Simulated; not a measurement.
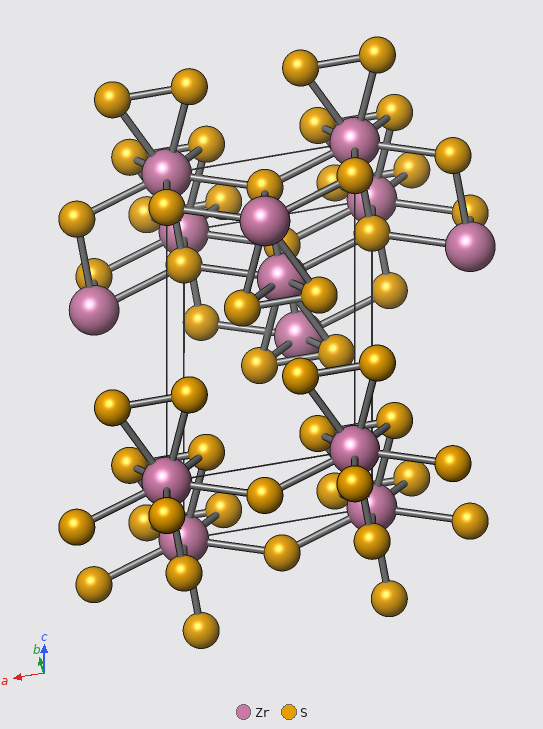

Drawn in the ball-and-stick manner and seen from a general direction. The edges of the unit cell are marked. Neighbours across the faces are drawn wherever a bond reaches them.

ZrS$_{3}$, a = 5.09 Å, b = 3.60 Å, c = 9.08 Å, α = 90.05°, β = 97.15°, γ = 89.99°.

Setup: DFT, PBEsol, plane waves, PAW; E_cut = 420 eV, a 4×6×2 k-point grid, Fermi-Dirac smearing of 0.05 eV, no spin polarisation.

Does it come out as a metal, or with a gap?

Answer. A semiconductor at this level, with a gap of 0.94 eV, indirect; the smallest direct gap is 1.08 eV.

Origin of the cell: a structure listed in the Materials Project. This is the structure after a relaxation with DFT, PBEsol, plane waves, PAW.

Run time: the PBEsol relaxation behind this (8 atoms in its input) took 27 s (wall time) on 4 threads of Arm Neoverse V1, with a peak memory of 0.52 GiB. The host was shared, so the time is rough. The program was a development build.
